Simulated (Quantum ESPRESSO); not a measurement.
Optical-spectrum calculation of HfS2 (part 1 of 3)

The run: optical-spectrum calculation of HfS2 (3 atoms in the cell). Method and program: Kohn-Sham DFT of a periodic cell, EV93, PseudoDojo 0.4.1 SR PBE standard, spin-polarised (Quantum ESPRESSO 7.5).

The structure derives from a Materials Project entry.

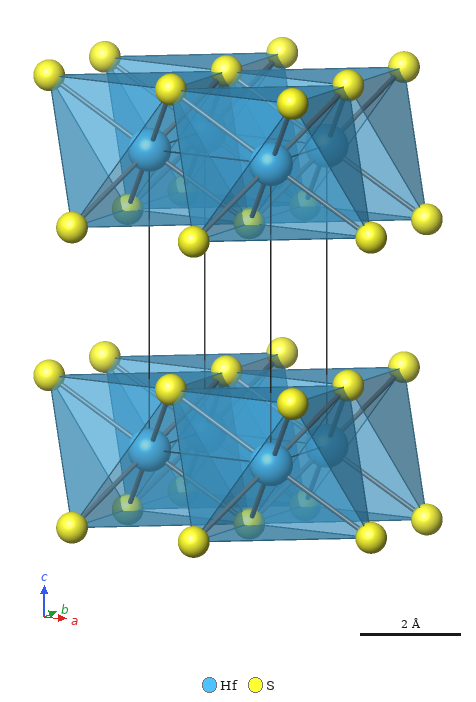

**Figure 1.** The structure (polyhedral view of the cell of the calculation, seen slightly off an axis; polyhedra are completed across the faces of the cell).

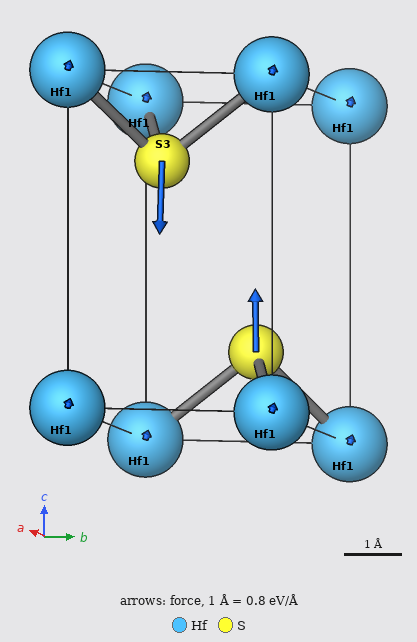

**Figure 2.** Forces on the atoms as blue arrows (ball-and-stick view of the cell of the calculation, seen at an oblique angle; atoms are numbered from 1 in the order of the input). The largest act on S3 (1.06 eV/Å); S2 (0.91 eV/Å). The geometry is not a stationary point of this energy.

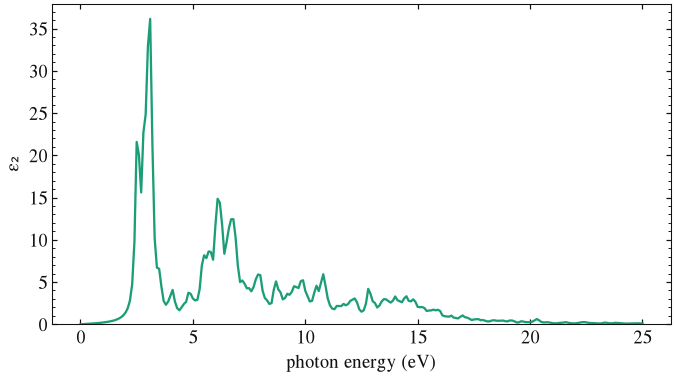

**Figure 3.** Imaginary part of the dielectric function (first component that the program prints). The highest peak, 36.1, lies at 3.10 eV.

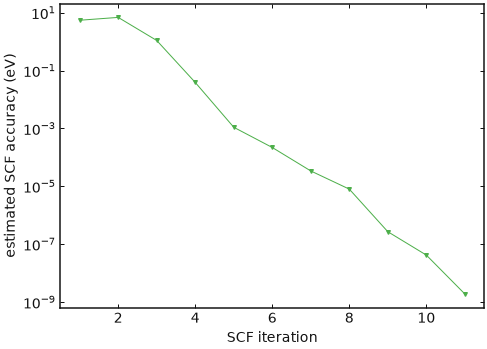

**Figure 4.** Convergence of the self-consistent field: estimated SCF accuracy against the iteration. The field takes 11 iterations in all.

The input and output of the run follow.

**Input**
```
&CONTROL
  calculation = 'scf'
  prefix = 'pwscf'
  outdir = './tmp'
  pseudo_dir = './pseudo'
  tprnfor = .true.
  tstress = .true.
  disk_io = 'low'
/
&SYSTEM
  ibrav = 0
  nat = 3
  ntyp = 2
  ecutwfc = 58
  nbnd = 35
  input_dft = 'ev93'
  occupations = 'smearing'
  smearing = 'mv'
  degauss = 0.01469973
  nspin = 2
  starting_magnetization(1) = 0.0417
  starting_magnetization(2) = 0
  nosym = .true.
  noinv = .true.
/
&ELECTRONS
  conv_thr = 6d-10
  electron_maxstep = 120
  mixing_beta = 0.7
/
ATOMIC_SPECIES
Hf   178.4900 Hf.upf
S     32.0600 S.upf
CELL_PARAMETERS angstrom
   3.6396641800    0.0000000000    0.0000000000
  -1.8198320900    3.1520416411    0.0000000000
   0.0000000000    0.0000000000    6.0555624700
ATOMIC_POSITIONS crystal
Hf     0.0022920000   -0.0021690000   -0.0009980000
S      0.3314470000    0.6652870000    0.2358370000
S      0.6701860000    0.3347550000    0.7649610000
K_POINTS automatic
4 4 3 0 0 0
```

**File epsilon.in**
```
&INPUTPP
  prefix = 'pwscf'
  outdir = './tmp'
  calculation = 'eps'
/
&ENERGY_GRID
  smeartype = 'gauss'
  intersmear = 0.2
  intrasmear = 0
  wmin = 0
  wmax = 25
  nw = 251
/
```

Launched with:
```bash
OMP_NUM_THREADS=1 pw.x -in pw.in > pw.out
OMP_NUM_THREADS=1 epsilon.x -in epsilon.in > epsilon.out
```

**Log**
```
This program is part of the open-source Quantum ESPRESSO suite
     for quantum simulation of materials; please cite
         "P. Giannozzi et al., J. Phys.:Condens. Matter 21 395502 (2009);
         "P. Giannozzi et al., J. Phys.:Condens. Matter 29 465901 (2017);
         "P. Giannozzi et al., J. Chem. Phys. 152 154105 (2020);
          URL
     in publications or presentations arising from this work. More details at

     IMPORTANT: XC functional enforced from input :
     Exchange-correlation= EV93
                           (   1   4  25   0   0   0   0)
     Any further DFT definition will be discarded
     Please, verify this is what you really want

     G-vector sticks info
     --------------------
     sticks:   dense  smooth     PW     G-vecs:    dense   smooth      PW
     Sum         757     757    241                27991    27991    4975

     Using Slab Decomposition

     bravais-lattice index     =            0
     lattice parameter (alat)  =       6.8780  a.u.
     unit-cell volume          =     468.8181 (a.u.)^3
     number of atoms/cell      =            3
     number of atomic types    =            2
     number of electrons       =        24.00
     number of Kohn-Sham states=           35
     kinetic-energy cutoff     =      58.0000  Ry
     charge density cutoff     =     232.0000  Ry
     scf convergence threshold =      6.0E-10
     mixing beta               =       0.7000
     number of iterations used =            8  plain     mixing
     Exchange-correlation= EV93
                           (   1   4  25   0   0   0   0)

     celldm(1)=   6.877968  celldm(2)=   0.000000  celldm(3)=   0.000000
     celldm(4)=   0.000000  celldm(5)=   0.000000  celldm(6)=   0.000000

     crystal axes: (cart. coord. in units of alat)
               a(1) = (   1.000000   0.000000   0.000000 )
               a(2) = (  -0.500000   0.866025   0.000000 )
               a(3) = (   0.000000   0.000000   1.663770 )

     reciprocal axes: (cart. coord. in units 2 pi/alat)
               b(1) = (  1.000000  0.577350 -0.000000 )
               b(2) = (  0.000000  1.154701  0.000000 )
               b(3) = (  0.000000 -0.000000  0.601045 )

     PseudoPot. # 1 for Hf read from file:
     Hf.upf
     Pseudo is Norm-conserving + core correction, Zval = 12.0
     Generated using ONCVPSP code by D. R. Hamann
     Using radial grid of 1656 points,  8 beta functions with:
                l(1) =   0
                l(2) =   0
                l(3) =   1
                l(4) =   1
                l(5) =   2
                l(6) =   2
                l(7) =   3
                l(8) =   3

     PseudoPot. # 2 for S  read from file:
     S.upf
     Pseudo is Norm-conserving + core correction, Zval =  6.0
     Generated using ONCVPSP code by D. R. Hamann
     Using radial grid of 1146 points,  6 beta functions with:
                l(1) =   0
                l(2) =   0
                l(3) =   1
                l(4) =   1
                l(5) =   2
                l(6) =   2

     atomic species   valence    mass     pseudopotential
     Hf               12.00   178.49000     Hf( 1.00)
     S                 6.00    32.06000     S ( 1.00)

     Starting magnetic structure
     atomic species   magnetization
     Hf              0.042
     S               0.000

     No symmetry found

   Cartesian axes

     site n.     atom                  positions (alat units)
         1        Hf     tau(   1) = (   0.0033765  -0.0018784  -0.0016604  )
         2        S      tau(   2) = (  -0.0011965   0.5761554   0.3923784  )
         3        S      tau(   3) = (   0.5028085   0.2899063   1.2727188  )

     number of k points=    48  Marzari-Vanderbilt smearing, width (Ry)=  0.0147
                       cart. coord. in units 2pi/alat
        k(    1) = (   0.0000000   0.0000000   0.0000000), wk =   0.0208333
        k(    2) = (   0.0000000   0.0000000   0.2003483), wk =   0.0208333
        k(    3) = (   0.0000000   0.0000000  -0.2003483), wk =   0.0208333
        k(    4) = (   0.0000000   0.2886751   0.0000000), wk =   0.0208333
        k(    5) = (   0.0000000   0.2886751   0.2003483), wk =   0.0208333
        k(    6) = (   0.0000000   0.2886751  -0.2003483), wk =   0.0208333
        k(    7) = (   0.0000000  -0.5773503   0.0000000), wk =   0.0208333
        k(    8) = (   0.0000000  -0.5773503   0.2003483), wk =   0.0208333
        k(    9) = (   0.0000000  -0.5773503  -0.2003483), wk =   0.0208333
        k(   10) = (   0.0000000  -0.2886751   0.0000000), wk =   0.0208333
        k(   11) = (   0.0000000  -0.2886751   0.2003483), wk =   0.0208333
        k(   12) = (   0.0000000  -0.2886751  -0.2003483), wk =   0.0208333
        k(   13) = (   0.2500000   0.1443376   0.0000000), wk =   0.0208333
        k(   14) = (   0.2500000   0.1443376   0.2003483), wk =   0.0208333
        k(   15) = (   0.2500000   0.1443376  -0.2003483), wk =   0.0208333
        k(   16) = (   0.2500000   0.4330127   0.0000000), wk =   0.0208333
        k(   17) = (   0.2500000   0.4330127   0.2003483), wk =   0.0208333
        k(   18) = (   0.2500000   0.4330127  -0.2003483), wk =   0.0208333
        k(   19) = (   0.2500000  -0.4330127   0.0000000), wk =   0.0208333
        k(   20) = (   0.2500000  -0.4330127   0.2003483), wk =   0.0208333
        k(   21) = (   0.2500000  -0.4330127  -0.2003483), wk =   0.0208333
        k(   22) = (   0.2500000  -0.1443376   0.0000000), wk =   0.0208333
        k(   23) = (   0.2500000  -0.1443376   0.2003483), wk =   0.0208333
        k(   24) = (   0.2500000  -0.1443376  -0.2003483), wk =   0.0208333
        k(   25) = (  -0.5000000  -0.2886751   0.0000000), wk =   0.0208333
        k(   26) = (  -0.5000000  -0.2886751   0.2003483), wk =   0.0208333
        k(   27) = (  -0.5000000  -0.2886751  -0.2003483), wk =   0.0208333
        k(   28) = (  -0.5000000   0.0000000   0.0000000), wk =   0.0208333
        k(   29) = (  -0.5000000   0.0000000   0.2003483), wk =   0.0208333
        k(   30) = (  -0.5000000   0.0000000  -0.2003483), wk =   0.0208333
        k(   31) = (  -0.5000000  -0.8660254   0.0000000), wk =   0.0208333
        k(   32) = (  -0.5000000  -0.8660254   0.2003483), wk =   0.0208333
        k(   33) = (  -0.5000000  -0.8660254  -0.2003483), wk =   0.0208333
        k(   34) = (  -0.5000000  -0.5773503   0.0000000), wk =   0.0208333
        k(   35) = (  -0.5000000  -0.5773503   0.2003483), wk =   0.0208333
        k(   36) = (  -0.5000000  -0.5773503  -0.2003483), wk =   0.0208333
        k(   37) = (  -0.2500000  -0.1443376   0.0000000), wk =   0.0208333
        k(   38) = (  -0.2500000  -0.1443376   0.2003483), wk =   0.0208333
        k(   39) = (  -0.2500000  -0.1443376  -0.2003483), wk =   0.0208333
        k(   40) = (  -0.2500000   0.1443376   0.0000000), wk =   0.0208333
        k(   41) = (  -0.2500000   0.1443376   0.2003483), wk =   0.0208333
        k(   42) = (  -0.2500000   0.1443376  -0.2003483), wk =   0.0208333
        k(   43) = (  -0.2500000  -0.7216878   0.0000000), wk =   0.0208333
        k(   44) = (  -0.2500000  -0.7216878   0.2003483), wk =   0.0208333
        k(   45) = (  -0.2500000  -0.7216878  -0.2003483), wk =   0.0208333
        k(   46) = (  -0.2500000  -0.4330127   0.0000000), wk =   0.0208333
        k(   47) = (  -0.2500000  -0.4330127   0.2003483), wk =   0.0208333
        k(   48) = (  -0.2500000  -0.4330127  -0.2003483), wk =   0.0208333

     Dense  grid:    27991 G-vectors     FFT dimensions: (  36,  36,  60)

     Generating pointlists ...
     new r_m :   0.2862 (alat units)  1.9685 (a.u.) for type    1
     new r_m :   0.2862 (alat units)  1.9685 (a.u.) for type    2

     Initial potential from superposition of free atoms

     starting charge      23.9981, renormalised to      24.0000
     Starting wfcs are   18 randomized atomic wfcs +   17 random wfcs

     Self-consistent Calculation

     iteration #  1     ecut=    58.00 Ry     beta= 0.70
     Davidson diagonalization with overlap
     ethr =  1.00E-02,  avg # of iterations =  7.5

     total energy              =    -158.51152272 Ry
     estimated scf accuracy    <       0.40350040 Ry

     total magnetization       =     0.00 Bohr mag/cell
     absolute magnetization    =     0.07 Bohr mag/cell

     iteration #  2     ecut=    58.00 Ry     beta= 0.70
     Davidson diagonalization with overlap
     ethr =  1.68E-03,  avg # of iterations =  2.1

     total energy              =    -158.51461662 Ry
     estimated scf accuracy    <       0.50457110 Ry

     total magnetization       =    -0.00 Bohr mag/cell
     absolute magnetization    =     0.06 Bohr mag/cell

     iteration #  3     ecut=    58.00 Ry     beta= 0.70
     Davidson diagonalization with overlap
     ethr =  1.68E-03,  avg # of iterations =  1.2

     total energy              =    -158.64800652 Ry
     estimated scf accuracy    <       0.08298922 Ry

     total magnetization       =     0.00 Bohr mag/cell
     absolute magnetization    =     0.03 Bohr mag/cell

     iteration #  4     ecut=    58.00 Ry     beta= 0.70
     Davidson diagonalization with overlap
     ethr =  3.46E-04,  avg # of iterations =  2.7

     total energy              =    -158.66012676 Ry
     estimated scf accuracy    <       0.00284941 Ry

     total magnetization       =     0.00 Bohr mag/cell
     absolute magnetization    =     0.03 Bohr mag/cell

     iteration #  5     ecut=    58.00 Ry     beta= 0.70
     Davidson diagonalization with overlap
     ethr =  1.19E-05,  avg # of iterations =  6.4

     total energy              =    -158.66085907 Ry
     estimated scf accuracy    <       0.00008052 Ry

     total magnetization       =     0.00 Bohr mag/cell
     absolute magnetization    =     0.01 Bohr mag/cell

     iteration #  6     ecut=    58.00 Ry     beta= 0.70
     Davidson diagonalization with overlap
     ethr =  3.35E-07,  avg # of iterations =  2.6

     total energy              =    -158.66088487 Ry
     estimated scf accuracy    <       0.00001589 Ry

     total magnetization       =     0.00 Bohr mag/cell
     absolute magnetization    =     0.01 Bohr mag/cell

     iteration #  7     ecut=    58.00 Ry     beta= 0.70
     Davidson diagonalization with overlap
     ethr =  6.62E-08,  avg # of iterations =  2.0

     total energy              =    -158.66088981 Ry
     estimated scf accuracy    <       0.00000249 Ry

     total magnetization       =     0.00 Bohr mag/cell
     absolute magnetization    =     0.00 Bohr mag/cell

     iteration #  8     ecut=    58.00 Ry     beta= 0.70
     Davidson diagonalization with overlap
     ethr =  1.04E-08,  avg # of iterations =  2.0

     total energy              =    -158.66089106 Ry
     estimated scf accuracy    <       0.00000059 Ry

     total magnetization       =     0.00 Bohr mag/cell
     absolute magnetization    =     0.00 Bohr mag/cell

     iteration #  9     ecut=    58.00 Ry     beta= 0.70
     Davidson diagonalization with overlap
     ethr =  2.44E-09,  avg # of iterations =  2.0

     total energy              =    -158.66089129 Ry
     estimated scf accuracy    <       0.00000002 Ry

     total magnetization       =     0.00 Bohr mag/cell
     absolute magnetization    =     0.00 Bohr mag/cell

     iteration # 10     ecut=    58.00 Ry     beta= 0.70
     Davidson diagonalization with overlap
     ethr =  7.86E-11,  avg # of iterations =  2.0

     total energy              =    -158.66089132 Ry
     estimated scf accuracy    <          3.1E-09 Ry

     total magnetization       =     0.00 Bohr mag/cell
     absolute magnetization    =     0.00 Bohr mag/cell

     iteration # 11     ecut=    58.00 Ry     beta= 0.70
     Davidson diagonalization with overlap
     ethr =  1.29E-11,  avg # of iterations =  2.1

     Magnetic moment per site  (integrated on atomic sphere of radius R)
     atom   1 (R=0.286)  charge=  8.7473  magn=  0.0000
     atom   2 (R=0.286)  charge=  4.6363  magn= -0.0000
     atom   3 (R=0.286)  charge=  4.6442  magn= -0.0000

     End of self-consistent calculation

 ------ SPIN UP ------------

          k = 0.0000 0.0000 0.0000 (  3489 PWs)   bands (ev):

   -55.8795 -24.2909 -24.1812 -24.1771  -5.9008  -4.3633   2.7686   4.2565
     4.2721   6.8539   6.8642   6.9012   9.3643   9.3816  10.1058  12.6148
    12.6622  13.6352  13.8431  17.0392  17.0604  19.4869  21.2330  21.2834
    21.3497  21.6283  21.6736  21.7013  23.2585  23.3177  24.9809  25.6113
    27.1566  28.5832  28.6684

          k = 0.0000 0.0000 0.2003 (  3538 PWs)   bands (ev):

   -55.8795 -24.2910 -24.1812 -24.1771  -5.7993  -4.5359   3.3123   4.2738
     4.2908   5.9548   6.7968   6.8046   9.3460   9.3633  10.3259  12.8139
    12.8570  14.0168  14.7074  17.1113  17.1253  17.7889  20.4319  20.5465
    20.5762  21.2112  21.2148  22.0961  24.7274  24.7765  25.7031  26.4674
    28.3007  28.3234  28.6295

          k = 0.0000 0.0000-0.2003 (  3538 PWs)   bands (ev):

   -55.8795 -24.2910 -24.1812 -24.1771  -5.7993  -4.5359   3.3123   4.2738
     4.2908   5.9548   6.7968   6.8046   9.3460   9.3633  10.3259  12.8139
    12.8570  14.0168  14.7074  17.1113  17.1253  17.7889  20.4319  20.5465
    20.5762  21.2112  21.2148  22.0961  24.7274  24.7765  25.7031  26.4674
    28.3007  28.3234  28.6295

          k = 0.0000 0.2887 0.0000 (  3510 PWs)   bands (ev):

   -55.8767 -24.2756 -24.2607 -24.1991  -5.3085  -4.4675   3.4181   3.9516
     4.5249   4.5924   6.0226   6.6153   9.1336  10.5487  10.8702  12.7127
    12.7566  15.3341  15.5984  16.8214  17.4573  18.5257  19.4575  19.6864
    20.2214  20.4822  21.0792  23.7638  24.6772  24.8717  26.1535  26.8902
    28.3350  28.3970  28.7529

          k = 0.0000 0.2887 0.2003 (  3504 PWs)   bands (ev):

   -55.8767 -24.2757 -24.2607 -24.1991  -5.2359  -4.5585   3.3609   3.9465
     4.4934   4.8124   6.0807   6.5364   9.0602  10.5721  11.1738  12.3049
    12.5893  14.9533  15.3868  17.0347  18.1641  18.8525  19.3071  20.1140
    20.2730  20.4601  20.8747  23.6248  23.6997  24.8167  27.0679  27.2735
    27.8216  27.9429  28.3959

          k = 0.0000 0.2887-0.2003 (  3504 PWs)   bands (ev):

   -55.8767 -24.2757 -24.2607 -24.1991  -5.2074  -4.5977   3.6110   3.7928
     4.5452   4.8747   5.9750   6.2676   9.0992  10.5801  10.9363  12.5618
    12.8512  15.2982  15.8059  16.6934  18.3827  18.5096  19.0397  19.3954
    19.4780  20.8032  21.4584  22.1696  25.1492  25.2206  26.2323  28.2768
    28.8239  28.9943  29.3723

          k = 0.0000-0.5774 0.0000 (  3498 PWs)   bands (ev):

   -55.8740 -24.3438 -24.2580 -24.2179  -4.7839  -4.3751   2.5487   4.3405
     4.5846   4.7771   5.3590   5.7493   8.7701  11.3008  11.3649  13.4329
    13.7789  14.4770  15.2289  16.9067  17.7496  17.8034  18.1127  20.1090
    21.2730  22.2757  22.8820  23.5756  25.0133  25.0564  25.5317  25.6633
    26.3831  27.7304  28.7513

          k = 0.0000-0.5774 0.2003 (  3492 PWs)   bands (ev):

   -55.8740 -24.3438 -24.2580 -24.2179  -4.8237  -4.3231   2.4875   4.0133
     4.5125   4.8235   5.8638   5.9236   8.6866  11.2901  11.3871  13.1613
    13.6876  14.5013  14.5350  16.2557  17.5990  18.4783  19.9208  21.0360
    21.1558  21.7433  21.7985  23.3514  24.2080  24.9723  26.1673  26.2637
    27.1710  27.4800  29.6896

          k = 0.0000-0.5774-0.2003 (  3492 PWs)   bands (ev):

   -55.8740 -24.3438 -24.2580 -24.2179  -4.8237  -4.3231   2.4875   4.0133
     4.5125   4.8235   5.8638   5.9236   8.6866  11.2901  11.3871  13.1613
    13.6876  14.5013  14.5350  16.2557  17.5990  18.4783  19.9208  21.0360
    21.1558  21.7433  21.7985  23.3514  24.2080  24.9723  26.1673  26.2637
    27.1710  27.4800  29.6896

          k = 0.0000-0.2887 0.0000 (  3510 PWs)   bands (ev):
```

The Quantum ESPRESSO run behind this (3 atoms in its input) took 3.6 min of wall time on one thread of Intel Xeon Platinum 8259CL (Skylake/Cascade Lake). The host was shared with other jobs, which can slow a run.
